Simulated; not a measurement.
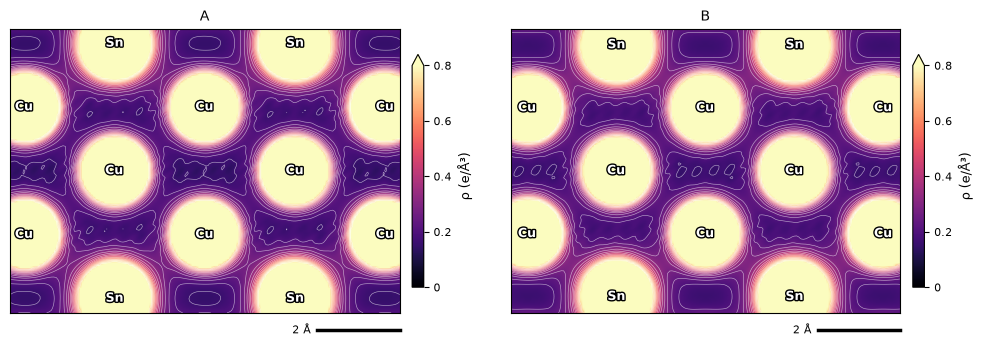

Cu$_{3}$Sn. The valence pseudo-density of two cells that differ in size, on the (11̄0) plane of each (indices in the axes of the calculation cell), at one length scale and on one colour scale: A has 14.9 Å³ an atom and B 14.4.

Computed with Kohn-Sham DFT of a periodic cell, r2SCAN, built-in PAW.

The density is the valence pseudo-density of a PAW calculation; it isn't the true density close to the nuclei.

The larger cell:

```cif
data_structure
_symmetry_space_group_name_H-M 'P 1'
_symmetry_Int_Tables_number 1
_cell_length_a 4.3889
_cell_length_b 4.3889
_cell_length_c 4.3889
_cell_angle_alpha 60.000
_cell_angle_beta 60.000
_cell_angle_gamma 60.000
_cell_volume 59.78
loop_
_atom_site_label
_atom_site_type_symbol
_atom_site_fract_x
_atom_site_fract_y
_atom_site_fract_z
_atom_site_occupancy
Sn1 Sn 0.00000 0.00000 0.00000 1
Cu1 Cu 0.25000 0.25000 0.25000 1
Cu2 Cu 0.75000 0.75000 0.75000 1
Cu3 Cu 0.50000 0.50000 0.50000 1
```

The smaller cell: a = 4.331 Å, b = 4.331 Å, c = 4.331 Å, α = 60.00°, β = 60.00°, γ = 60.00°.

**What changes from the larger cell to the smaller?**

From the larger cell to the smaller, Cu–Cu goes from 2.69 to 2.65 Å, and the density at its midpoint from 0.21 to 0.22 e/Å³; Cu–Sn goes from 2.69 to 2.65 Å, and the density at its midpoint from 0.28 to 0.3 e/Å³; the pressure goes from −6 to −2.4 GPa.

Run times: of two timed runs behind this (r2SCAN single point; inputs of 4 atoms), the shorter needed 5.9 s of wall time and the longer 6.4 s, on 2 threads of Arm Neoverse V2. Launch command: `dft run input.yaml --threads 2 --pin off --max-ram 5632MiB --backend cpu --events-out ev --progress --plain --runs-dir out`. The hosts were shared, so the times are rough. The program was a development build.
